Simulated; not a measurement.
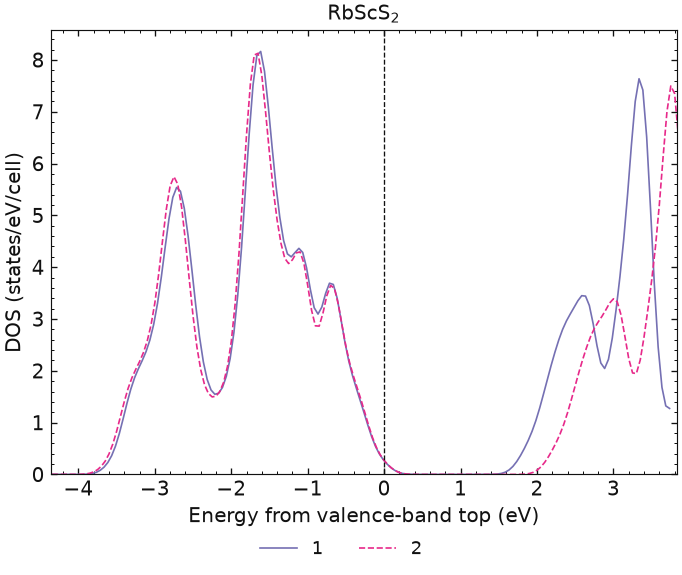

Total densities of states of RbScS₂, space group R-3m, 4 atoms in the cell, by two methods on the same cell. The curves are built from the levels of the k mesh with Gaussians 0.3 eV wide, which also blur the band edges. Each is counted from its own valence-band top.

Q: Which curve is which? The methods: r2SCAN, PBE.

A: 1 is PBE; 2 is r2SCAN. PBE gives a gap of 1.76 eV and r2SCAN gives a gap of 2.13 eV.

Settings. PBE: DFT, PBE, plane waves, PAW, no spin polarisation, 8×8×8 k mesh, 420 eV cutoff. r2SCAN: DFT, r2SCAN, plane waves, PAW, no spin polarisation, 8×8×8 k mesh, 500 eV cutoff.

Run times: of two timed runs behind this (inputs of 4 atoms), the shorter needed 1.9 s of wall time and the longer 4.8 s, on 4 threads of Arm Neoverse V2. The hosts were shared with other jobs. The program was a development build.
